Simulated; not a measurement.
**Single-point calculation, with input and output: Rb3As**

Rb3As (P6₃/mmc, 8 atoms in the cell), computed with DFT, r2SCAN, plane waves, PAW, no spin polarisation.

The structure derives from an entry of the Crystallography Open Database. The geometry comes from this level: r2SCAN. It belongs to a series of runs on one base structure; here: volume -6%. Figures and captions count atoms from 1; the log counts them from 0 in places.

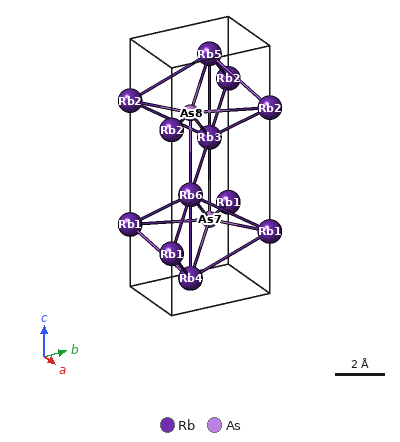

Fig. 1: The input geometry (ball-and-stick view of the cell of the calculation, seen slightly off an axis; atoms are numbered from 1 in the order of the input). An atom can appear more than once, as a periodic image.

The input:
```yaml
crystal:
  lattice:
    - [5.9577230829, 0.0, 0.0]
    - [-2.9788615414, 5.1595395385, 0.0]
    - [0.0, 0.0, 10.5204255153]
  atoms:
    - { symbol: Rb, position: [0.0, 0.0, 0.25] }
    - { symbol: Rb, position: [0.0, 0.0, 0.75] }
    - { symbol: Rb, position: [0.3333333333, 0.6666666667, 0.5810579959] }
    - { symbol: Rb, position: [0.6666666667, 0.3333333333, 0.0810579959] }
    - { symbol: Rb, position: [0.3333333333, 0.6666666667, 0.9189420041] }
    - { symbol: Rb, position: [0.6666666667, 0.3333333333, 0.4189420041] }
    - { symbol: As, position: [0.3333333333, 0.6666666667, 0.25] }
    - { symbol: As, position: [0.6666666667, 0.3333333333, 0.75] }
kpoints:
  mp_grid: { grid: [6, 6, 2] }
hamiltonian:
  xc: r2scan
scf:
  occupations: { method: fermi_dirac, width: 0.02 }
  n_extra_bands: 6
output:
  forces: true
  stress: true
  eigenvalues: true
```

Command:
```bash
dft run input.yaml --threads 2 --pin off --max-ram 3686MiB --backend cpu --events-out ev --progress --plain --runs-dir out
```

What the program printed:
```
scf.n_extra_bands = 6 over 42 filled bands (N_el = 84.0): the run solves 48 bands
Engine: dft, aarch64-unknown-linux-gnu
Pseudopotentials: kind: paw
Pseudopotential: Rb, paw, valence charge 9, recommended cutoff 500 eV (meta_gga), Rb.paw
Pseudopotential: As, paw, valence charge 15, recommended cutoff 500 eV (meta_gga), As.paw
Functional definition: r2SCAN
  parameter k0 = 0.174
  parameter k1 = 0.065
  parameter a1 = 4.9479
  exchange = r2scan_x(k0 = k0, k1 = k1, a1 = a1)
  correlation = r2scan_c
Crystal: 8 atoms, lattice volume = 323.388 Å³
Basis set: ecut = 500 eV, 8175 PW (Γ), exchange–correlation on 180×180×320 points (64 copies of the dense FFT grid, shifted against one another)
Bands: 48, of which v1, the nominal top of the filled ones, is band 42 counted from 1 (41 counted from 0)
Symmetry: 24 space group operations
Space group: P63/mmc (ITA 194), of the structure as read, at distance tolerance 6.9e-5 Å
k-points: 14 of 72
Non-local potential: Rb, projectors of the file, l = 0: 3, l = 1: 2, l = 2: 2
Non-local potential: As, projectors of the file, l = 0: 2, l = 1: 2, l = 2: 3, l = 3: 1
PAW form: soft (Blöchl's): semilocal exchange-correlation on the pseudo side does not see the compensation charge
PAW frozen core: Rb, regenerated for the run's functional (the file was generated under x = pbe(κ = 0.804, μ = 0.2195149727645171), c = pbe(β = 0.06672455060314922))
PAW frozen core: As, regenerated for the run's functional (the file was generated under x = pbe(κ = 0.804, μ = 0.2195149727645171), c = pbe(β = 0.06672455060314922))
PAW one-centre angular grid: Rb, 302 points (default); XC on 160 Gauss nodes
PAW one-centre angular grid: As, 590 points (default); XC on 160 Gauss nodes
Initial density: superposition of atomic densities (neutral atoms: chi_scale 0, normalization atom), corrected by the library's trained network
Initial wavefunctions: pseudopotential atomic-orbital guess
Functional: x = r2scan, c = r2scan; τ floored in thin density (d = 2e-4 eV/Å³)
SCF iter   1: F=—  HF=-29400.300747 eV  |F-HF|=—  |Δ(HF+E_count)|=         —  Δρ=4.98e-3  dr2=2.59e-1  dr2_τ=1.05e-2  ethr=1.77e-3  ⟨swp⟩=12.6  Hψ=3042  notcnv=0
preconditioner: auto → Resta (q_TF=auto, 2.179 Å⁻¹)  ε∞=2.5  [insulator: Δε(μ)=0.461 eV  Ē_g=12.069 eV  σ=0.020 eV  W_gap=1.00  n_scr=54 (ndim 8)  ℏωp=14.9 eV  f_vac=0.059  D(μ)=0.00/eV (n_scr^D=0)  ε∞_Penn≈2.5]
SCF iter   2: F=—  HF=-29400.290956 eV  |F-HF|=—  |Δ(HF+E_count)|=   9.79e-3  Δρ=2.30e-3  dr2=1.65e-2  dr2_τ=1.45e-3  ethr=3.09e-4  ⟨swp⟩=4.0  Hψ=1599  notcnv=0  defer=24
SCF iter   3: F=—  HF=-29400.292079 eV  |F-HF|=—  |Δ(HF+E_count)|=   1.12e-3  Δρ=1.12e-3  dr2=3.64e-3  dr2_τ=1.92e-4  ethr=1.96e-5  ⟨swp⟩=2.3  Hψ=1300  notcnv=0  defer=24
SCF iter   4: F=—  HF=-29400.292612 eV  |F-HF|=—  |Δ(HF+E_count)|=   5.33e-4  Δρ=2.84e-4  dr2=3.67e-4  dr2_τ=3.87e-6  ethr=4.33e-6  ⟨swp⟩=2.1  Hψ=793  notcnv=0  defer=24
SCF iter   5: F=—  HF=-29400.292687 eV  |F-HF|=—  |Δ(HF+E_count)|=   7.53e-5  Δρ=6.40e-5  dr2=1.60e-5  dr2_τ=1.91e-6  ethr=4.37e-7  ⟨swp⟩=2.0  Hψ=1294  notcnv=0  defer=24
SCF iter   6: F=—  HF=-29400.292547 eV  |F-HF|=—  |Δ(HF+E_count)|=   1.41e-4  Δρ=1.42e-5  dr2=5.72e-7  dr2_τ=2.02e-7  ethr=1.90e-8  ⟨swp⟩=2.4  Hψ=973  notcnv=0  defer=24
SCF iter   7: F=-29400.292547 eV  HF=-29400.292547 eV  |F-HF|=1.67e-9  |Δ(HF+E_count)|=   2.38e-7  Δρ=2.79e-6  dr2=3.88e-8  dr2_τ=3.16e-9  ethr=1.19e-10  ⟨swp⟩=12.2  Hψ=3121  notcnv=0
SCF 1 converged in 7 iterations: F = -29400.292547 eV  dr2 = 3.88e-8
  greatest PAW one-centre occupation: 0.999 electrons in one spin orbital (limit 2), on the As atom at site 7 (counted from 0), in its partial waves of l = 2
```

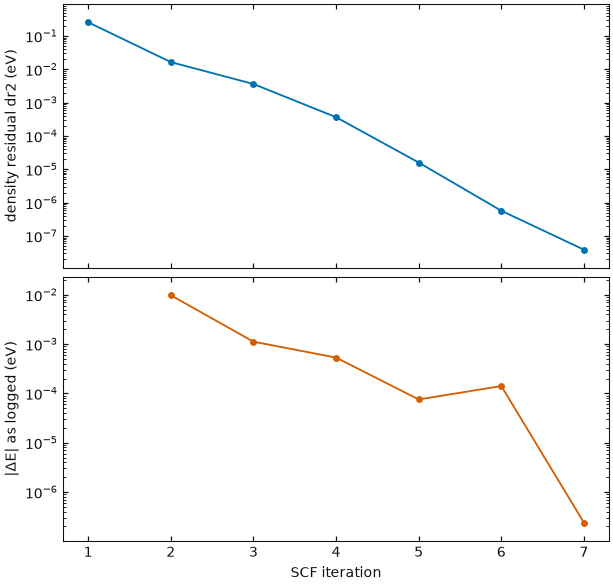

Fig. 2: Convergence of the self-consistent field: density residual dr2 and size of the energy change against the SCF iteration. The residual falls at every step.

```
SCF converged after 7 iterations
Free energy (F): -29400.292547 eV
Harris-Foulkes:  -29400.292547 eV  (|F-HF|=1.67e-9)
Internal energy: -29400.292483 eV  (E = F + TS)
E sigma→0 (E₀):  -29400.292515 eV
Entropy (-TS):   -0.000064 eV (-0.008 meV/atom)
Fermi energy:    5.246986 eV
--- Per-component energies (eV) ---
  E_band       = -1082.368636
  E_kinetic    = 1366.483883
  E_local      = -8015.350227  (includes V_loc(G=0)·N_el)
  E_nonlocal   = -305.645198
  E_hartree    = 3337.914231
  E_xc         = -897.633786
  E_vxc        = -1074.953988  (∫ρ·V_xc dr)
  E_paw        = -19504.975525  (= ΣΔE_a)
  E_vpaw       = 213.676419  (= ΣTr[D̂ρ^β])
  E_aug_tail   = -0.000015  (compensation charges beyond the density's cutoff)
  E_vtau       = 57.588984  (kinetic-family band-sum trace: ∫τ·v_τ [+ j·A + Jᵃ·Aᵃ] dr)
  E_ewald      = -5377.289468
  E_core_change = -3.796380  (= ΣΔE_core)
  E_smearing   = -0.000064  (= −TS)
  E_closure    = -0.000000  (closes the sum)
  Σ components = -29400.292547   (vs F -29400.292547, Δ=0.00e0)
--- Forces (eV/Å), atoms counted from 1 ---
  atom   1  Rb     0.00000000    -0.00000000     0.00000000
  atom   2  Rb     0.00000000     0.00000000     0.00000000
  atom   3  Rb     0.00000000    -0.00000000     0.03419129
  atom   4  Rb     0.00000000     0.00000000     0.03419129
  atom   5  Rb    -0.00000000    -0.00000000    -0.03419129
  atom   6  Rb    -0.00000000     0.00000000    -0.03419129
  atom   7  As     0.00000000     0.00000000     0.00000000
  atom   8  As    -0.00000000    -0.00000000     0.00000000
  max |Σ_I F_I| component: 3.82e-17 eV/Å
--- Stress (GPa, compression-positive) ---
        0.897788       0.000000       0.000000
        0.000000       0.897788       0.000000
        0.000000       0.000000       0.868533
  P = ⅓ Tr σ = 0.8880 GPa (8.880 kbar)
--- Band table (eV; the first three rows and the last of 14) ---
  k-point 0: bands = ["-28.8884", "-28.8884", "-28.8835", "-28.8835", "-28.8835", "-28.8835", "-28.8781", "-28.8781", "-28.8781", "-28.8781", "-23.8815", "-23.8272", "-23.8176", "-23.7631", "-23.4596", "-23.4592", "-7.6367", "-7.6274", "-7.6274", "-7.6179", "-7.5195", "-7.5195", "-7.4108", "-7.4108", "-7.2617", "-7.2526", "-7.2526", "-7.2514", "-7.1363", "-7.0082", "-6.9472", "-6.9472", "-6.8977", "-6.8977", "-3.5671", "-3.4015", "4.1683", "4.6291", "4.6291", "4.8808", "4.8808", "4.9282", "5.3420", "7.8105", "7.9071", "7.9071", "8.1688", "8.9594"]
  k-point 1: bands = ["-28.8884", "-28.8884", "-28.8835", "-28.8835", "-28.8835", "-28.8835", "-28.8781", "-28.8781", "-28.8781", "-28.8781", "-23.8644", "-23.8644", "-23.7803", "-23.7803", "-23.4594", "-23.4594", "-7.6187", "-7.6187", "-7.5880", "-7.5880", "-7.5880", "-7.5880", "-7.3201", "-7.3201", "-7.3201", "-7.3201", "-7.2536", "-7.2536", "-7.0897", "-7.0897", "-6.9194", "-6.9194", "-6.9194", "-6.9194", "-3.4718", "-3.4718", "4.3087", "4.3087", "4.7503", "4.7503", "4.7503", "4.7503", "6.4624", "6.4624", "8.2792", "8.2792", "8.2792", "8.2792"]
  k-point 2: bands = ["-28.8884", "-28.8884", "-28.8835", "-28.8835", "-28.8835", "-28.8835", "-28.8781", "-28.8781", "-28.8781", "-28.8781", "-23.8768", "-23.8234", "-23.8203", "-23.7668", "-23.4606", "-23.4601", "-7.6891", "-7.6559", "-7.6512", "-7.5808", "-7.5438", "-7.5304", "-7.4055", "-7.3772", "-7.3615", "-7.2427", "-7.2210", "-7.2010", "-7.0837", "-7.0192", "-6.9459", "-6.9376", "-6.9254", "-6.8904", "-3.5098", "-3.3751", "4.2504", "4.3471", "4.6992", "4.7227", "4.9205", "4.9398", "5.9177", "7.3298", "8.0447", "8.3338", "8.4317", "8.4427"]
  k-point 13: bands = ["-28.8884", "-28.8884", "-28.8835", "-28.8835", "-28.8835", "-28.8835", "-28.8781", "-28.8781", "-28.8781", "-28.8781", "-23.8450", "-23.8450", "-23.7950", "-23.7950", "-23.4637", "-23.4637", "-7.7022", "-7.7022", "-7.6656", "-7.6656", "-7.6578", "-7.6578", "-7.3552", "-7.3552", "-7.3273", "-7.3273", "-7.0839", "-7.0839", "-7.0637", "-7.0637", "-6.9371", "-6.9371", "-6.9025", "-6.9025", "-3.3033", "-3.3033", "4.4744", "4.4744", "4.4923", "4.4923", "5.0557", "5.0557", "6.8280", "6.8280", "7.5580", "7.5580", "8.9681", "8.9681"]
```

Results in brief:

| quantity | value |
| --- | --- |
| outcome | converged |
| space group (tolerance 0.01 Å) | P6₃/mmc (194) |
| electrons treated | 84 |
| free energy | −29400.2925 eV |
| Fermi energy | 5.247 eV |
| band gap | 0.22 eV |
| pressure | 0.89 GPa |
| largest force (length of the vector) | 0.034 eV/Å |
| hardware | 2 threads of Arm Neoverse V1, 24 GiB of memory available, shared host |
| wall time | 16 s (CPU time 31 s) |
| peak memory | 1.3 GiB |
